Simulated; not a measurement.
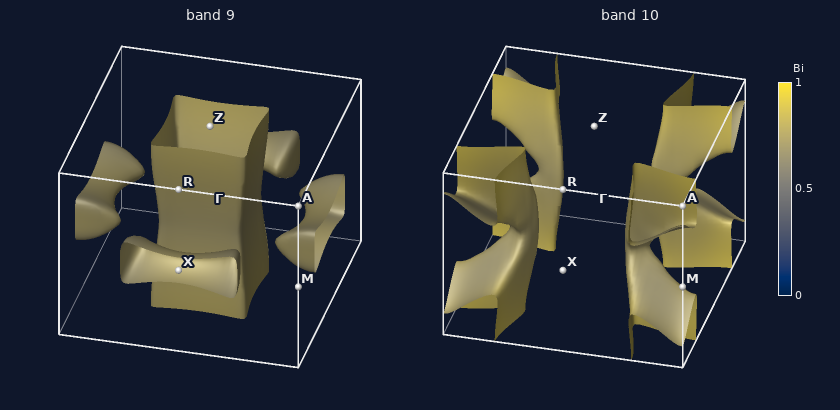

Fermi surface of LiBi (space group P4/mmm, No. 123), coloured by the weight of the states on Bi (Voronoi cells).

All numbers here come from an electronic-structure code, DFT PBE, scalar-relativistic, plane waves, PAW; levels and slopes on a dense k mesh at the converged density. No spin polarisation. Mesh 26×26×20, interpolated with the band slopes. Cell and positions as given, without relaxation. The cell comes from a database of computed structures, not from a measurement.

### How much Bi character do the sheets have, and what else?

Band 9: Bi (71 %) and Li (29 %). Band 10: Bi (75 %) and Li (25 %).

Spin-orbit coupling is left out; with Bi it can split, shift or remove sheets.

Run time: the run behind this (2 atoms in its input) took 36 s of wall time on one thread of Arm Neoverse V1, with a peak memory of 0.63 GiB. The host was shared with other jobs. The program was a development build.
